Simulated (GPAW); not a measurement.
# SnO2 (R-3m) in GPAW: a series of runs

The runs below take SnO2 through single point, with PBE, RPBE.

All numbers are computed with GPAW 26.7.0; they aren't measurements. Logs are shortened: lines on timing, memory, paths and dates and some standing lists are left out, and cuts for length are marked. The log counts tension as positive stress, the text compression.

### 1 Starting point

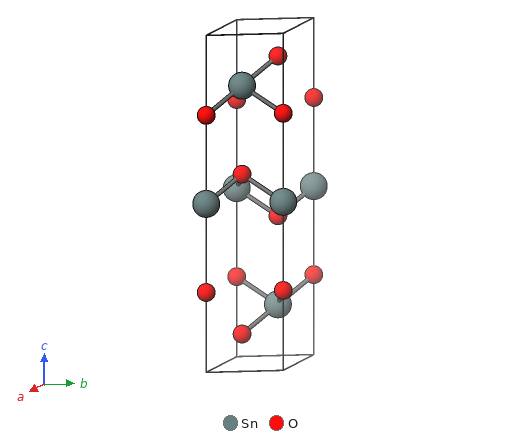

The structure, seen slightly off an axis (tin teal, oxygen red).

Measurements of this composition are mostly on another form, of space group No. 136.

### 2 Single point, PBE

File run.py:

```python
from ase.dft.bandgap import bandgap
from ase.io import read, write
from ase.units import GPa
from gpaw import GPAW, PW

atoms = read('SnO2.xyz')

calc = GPAW(mode=PW(800),
            xc='PBE',
            kpts={'size': (10, 10, 10), 'gamma': True},
            occupations={'name': 'methfessel-paxton', 'order': 0, 'width': 0.05},
            nbands=24,
            convergence={'density': 1e-05, 'energy': 1e-05},
            maxiter=150,
            txt='gpaw.txt')
atoms.calc = calc
energy = atoms.get_potential_energy()
forces = atoms.get_forces()
stress = atoms.get_stress()
calc.write('gs.gpw')
write('result.traj', atoms)
print(f'Energy: {energy:.6f} eV')
print('Forces (eV/A):')
print(forces.round(4))
print('Stress (GPa):', (stress / GPa).round(3))
print('Fermi level:', round(calc.get_fermi_level(), 4), 'eV')
print(f'Gap: {bandgap(calc)[0]:.4f} eV, direct: {bandgap(calc, direct=True)[0]:.4f} eV')
```

File SnO2.xyz:

```xyz
3
Lattice="1.6170930752 0.9336291223 4.8005925840 -1.6170930752 0.9336291223 4.8005925840 0.0000000000 -1.8672582446 4.8005925840" Properties=species:S:1:pos:R:3 pbc="T T T"
Sn     0.0000000000      0.0000000000      7.2008888760
O      0.0000000000      0.0000000000     10.9861081226
O      0.0000000000      0.0000000000      3.4156696294
```

Potentials or basis: GPAW PAW data sets (gpaw-data 1.2.1), pw.

The run is started by

```sh
$ OMP_NUM_THREADS=1 python run.py
```

gpaw.txt:

```text
__  _  _
 | _ |_)|_||  |
 |__||  | ||/\| - 26.7.0

Input parameters:
  mode=PW(ecut=800.0),
  convergence={'density': 1e-05, 'energy': 1e-05},
  kpts=MonkhorstPack(size=(10, 10, 10), gamma=True),
  maxiter=150,
  nbands=24,
  occupations=Occupations(name='methfessel-paxton', order=0, width=0.05),
  xc=XC(name='PBE')

Diagonalizing LCAO Hamiltonian
Converting LCAO to pw mode

       O

       Sn

       O

Atoms  # Å, Bohr magnetons
|   | symbol |        x |        y |         z |    initial magnetic moments |
|---|--------|----------|----------|-----------|-----------------------------|
| 0 |     Sn | 0.000000 | 0.000000 |  7.200889 | ( 0.0000,  0.0000,  0.0000) |
| 1 |      O | 0.000000 | 0.000000 | 10.986108 | ( 0.0000,  0.0000,  0.0000) |
| 2 |      O | 0.000000 | 0.000000 |  3.415670 | ( 0.0000,  0.0000,  0.0000) |

Unit cell  # Å
| periodic |         x |         y |        z |  lengths |    angles |
|----------|-----------|-----------|----------|----------|-----------|
|      yes |  1.617093 |  0.933629 | 4.800593 | 5.150955 | 36.593718 |
|      yes | -1.617093 |  0.933629 | 4.800593 | 5.150955 | 36.593718 |
|      yes |  0.000000 | -1.867258 | 4.800593 | 5.150955 | 36.593718 |

Number of symmetries: 12
Symmetry operations  # r_c * U_cc + t_c -> r_c
|    | kind |            matrix            |
|----|------|------------------------------|
|  0 |  E   |  1, 0, 0,  0, 1, 0,  0, 0, 1 |
|  1 |  σ   |  1, 0, 0,  0, 0, 1,  0, 1, 0 |
|  2 |  σ   |  0, 1, 0,  1, 0, 0,  0, 0, 1 |
|  3 |  C3  |  0, 1, 0,  0, 0, 1,  1, 0, 0 |
|  4 |  C3  |  0, 0, 1,  1, 0, 0,  0, 1, 0 |
|  5 |  σ   |  0, 0, 1,  0, 1, 0,  1, 0, 0 |
|  6 |  C2  |  0, 0,-1,  0,-1, 0, -1, 0, 0 |
|  7 |  S6  |  0, 0,-1, -1, 0, 0,  0,-1, 0 |
|  8 |  S6  |  0,-1, 0,  0, 0,-1, -1, 0, 0 |
|  9 |  C2  |  0,-1, 0, -1, 0, 0,  0, 0,-1 |
| 10 |  C2  | -1, 0, 0,  0, 0,-1,  0,-1, 0 |
| 11 |  i   | -1, 0, 0,  0,-1, 0,  0, 0,-1 |

BZ-sampling:
  Number of BZ points: 1000
  Number of IBZ points: 116

  Monkhorst-Pack size: [10, 10, 10]
  Monkhorst-Pack shift: [0.05, 0.05, 0.05]

K-points  # in reciprocal-cell coordinates
|     |                                coordinates |     weight |
|-----|--------------------------------------------|------------|
|   0 | (  0.00000000,   0.00000000,   0.00000000) | 0.00100000 |
|   1 | (  0.10000000,   0.00000000,  -0.10000000) | 0.00600000 |
|   2 | (  0.10000000,   0.00000000,   0.00000000) | 0.00600000 |
|   3 | (  0.10000000,   0.10000000,  -0.10000000) | 0.00600000 |
|   4 | (  0.10000000,   0.10000000,   0.00000000) | 0.00600000 |
|   5 | (  0.10000000,   0.10000000,   0.10000000) | 0.00200000 |
|   6 | (  0.20000000,  -0.10000000,  -0.10000000) | 0.00600000 |
|   7 | (  0.20000000,   0.00000000,  -0.20000000) | 0.00600000 |
|   8 | (  0.20000000,   0.00000000,  -0.10000000) | 0.01200000 |
|   9 | (  0.20000000,   0.00000000,   0.00000000) | 0.00600000 |
| ... |                                            |            |
| 115 | (  0.50000000,   0.50000000,   0.50000000) | 0.00100000 |

Plane wave coefficients: 2266
Cutoff: 800.0 eV

Spin-components: 1 (collinear spins)
Bands:           24
Projectors:      16
Spin-degeneracy: 2
Datatype:        complex128

Parallelization:
  kpt:    1
  domain: 1
  band:   1

Density:
  Valence electrons: 26.0
  Components: 1
  Grid points: [35 35 35]
  Charge: 0.0  # |e|

Potential:
  Grid points: [35 35 35]

species:
  Sn:
    name:    Tin
    Z:       50.0
    valence: 14
    core:    36
    charge:  0.0  # [|e|]
    compensation charges:
      type: gauss
      rc: 0.38  # [Å]
      lmax: 2
    cutoffs:
      filter: 2.23  # [Å]
      core: 2.35  # [Å]
    projectors
    | kind |    occ | energy [eV] | rcut [Å] |
    |------|--------|-------------|----------|
    |   5s |  2.000 |     -10.538 |    1.201 |
    |   5p |  2.000 |      -3.696 |    1.270 |
    |   4d | 10.000 |     -25.845 |    1.185 |
    |    s |        |      16.674 |    1.201 |
    |    p |        |      23.515 |    1.270 |
    |    d |        |       1.367 |    1.185 |

    Using partial waves for Sn as LCAO basis

  O:
    name:    Oxygen
    Z:       8.0
    valence: 6
    core:    2
    charge:  0.0  # [|e|]
    compensation charges:
      type: gauss
      rc: 0.21  # [Å]
      lmax: 2
    cutoffs:
      filter: 1.17  # [Å]
      core: 0.83  # [Å]
    projectors
    | kind |    occ | energy [eV] | rcut [Å] |
    |------|--------|-------------|----------|
    |   2s |  2.000 |     -23.961 |    0.688 |
    |   2p |  4.000 |      -9.029 |    0.598 |
    |    s |        |       3.251 |    0.688 |
    |    p |        |      18.182 |    0.598 |
    |    d |        |       0.000 |    0.619 |

    Using partial waves for O as LCAO basis

Reference energy: -172092.397909  # eV

eigensolver:
  PPCG
  Converge bands: occupied
  niter=2

density mixing:
  MSR1-Mixer
  Pratt-step length: 0.05
  Maximum mixing coefficient: 0.75
  Old densities: 10
  SVD Regularization: 0.005
  Good broyden scale: 1.0
  Trust region scale: 1.0
  Backstep threshold: 4.0
  History deletion threshold: 6.0
  Fourier metric: weight=20.0, sigma=0.015

occupation numbers:
  Methfessel-Paxton:
    width: 0.0500  # eV
    order: 0

poisson solver:
  ecut: 6400.0  # eV

xc functional:
  name: PBE with 2 nearest neighbor stencil

convergence criteria:
- Maximum integral of absolute [dens]ity change: 1e-05 electrons / valence electron
- Maximum [total energy] change in last 3 cyles: 1e-05 eV / valence electron
- Maximum integral of absolute [eigenst]ate change: 4e-08 eV^2 / valence electron
maximum number of iterations: 150

SCF iterations
|iter     | |      energy | eigst |  dens |
|---------|-|-------------|-------|-------|
|iter:   1| |  -21.754779 | +0.17 |       |
|iter:   2| |  -20.968816 | -1.65 | -0.89 |
|iter:   3| |  -18.978993 | -0.82 | -0.94 |
|iter:   4| |  -18.974241 | -3.15 | -1.51 |
|iter:   5| |  -18.977237 | -3.22 | -1.77 |
|iter:   6| |  -18.977405 | -4.92 | -2.89 |
|iter:   7| |  -18.977447c| -5.56 | -3.28 |
|iter:   8| |  -18.977448c| -7.32 | -4.37 |
|iter:   9| |  -18.977448c| -8.07c| -4.84 |
|iter:  10| |  -18.977448c| -8.73c| -5.75c|

Converged in 10 steps
Energy contributions relative to reference atoms: (reference = -172092.397909)

Energy contributions:
  Kinetic:          29.312929
  Coulomb:         -27.216736
  Zero:              0.191384
  External:          0.000000
  Xc:              -21.265026
  Entropy:          -0.000000
  Spinorbit:         0.000000
  ----------------------------
  Free energy:     -18.977448
  Extrapolated:    -18.977448

dipole moment: (0.000000, 0.000000, 0.000012)  # |e|*Ang

Fermi level: 4.000
Eigenvalues  # (at kpt = [0.000, 0.000, 0.000])
| band index |      eig [eV] | occ [0-2] |
|------------|---------------|-----------|
|          0 |       -16.745 |     2.000 |
|        ... |               |           |
|          5 |       -14.636 |     2.000 |
|          6 |       -12.850 |     2.000 |
|          7 |        -0.641 |     2.000 |
|          8 |         1.994 |     2.000 |
|          9 |         1.994 |     2.000 |
|         10 |         2.374 |     2.000 |
[... 8 lines left out ...]
|         19 |        20.337 |     0.000 |
|         20 |        20.627 |     0.000 |
|        ... |               |           |
|         23 |        27.085 |     0.000 |

Gap: 1.957 eV
Transition (v -> c):
  (s=0, k=7, n=12, [0.20, 0.00, -0.20]) -> (s=0, k=0, n=13, [0.00, 0.00, 0.00])
Direct/indirect transitions are different
Direct gap: 2.068 eV
Transition at: (s=0, k=0, n=12, [0.00, 0.00, 0.00])

Forces  # eV/Ang
|       x |        y |        z |
|---------|----------|----------|
| 0.00000 |  0.00000 | -0.00000 |  # Sn   0
| 0.00000 |  0.00000 |  0.22090 |  # O    1
| 0.00000 | -0.00000 | -0.22090 |  # O    2

Stress tensor  # eV/Ang^3
|        x |        y |        z |
|----------|----------|----------|
| 0.011323 | 0.000000 | 0.000000 |
| 0.000000 | 0.011323 | 0.000000 |
| 0.000000 | 0.000000 | 0.009552 |

# Writing to gs.gpw (mode='')
```

It took 4.3 min on 1 thread of Arm Neoverse V1, shared host; peak memory 0.33 GiB.

What came out:

```
Free energy            : -18.9774 eV
Pressure               : -1.7 GPa
Largest force          : 0.221 eV/Å
Band gap on the k mesh : 1.96 eV, indirect (least direct gap 2.07 eV)
```

Forces on the atoms (eV/Å):
```
Sn   0.000  0.000  0.000
O    0.000  0.000  0.221
O    0.000  0.000 -0.221
```

Stress tensor (GPa, compression positive):
```
-1.81  0.00  0.00
 0.00 -1.81  0.00
 0.00  0.00 -1.53
```

Caveat: spin-orbit coupling is left out, which moves the levels of the heavy elements; the program warned that so skewed a cell can give wrong results. PBE gaps usually lie below the measured ones, often by a third to a half.

[end of part 1 of 2]
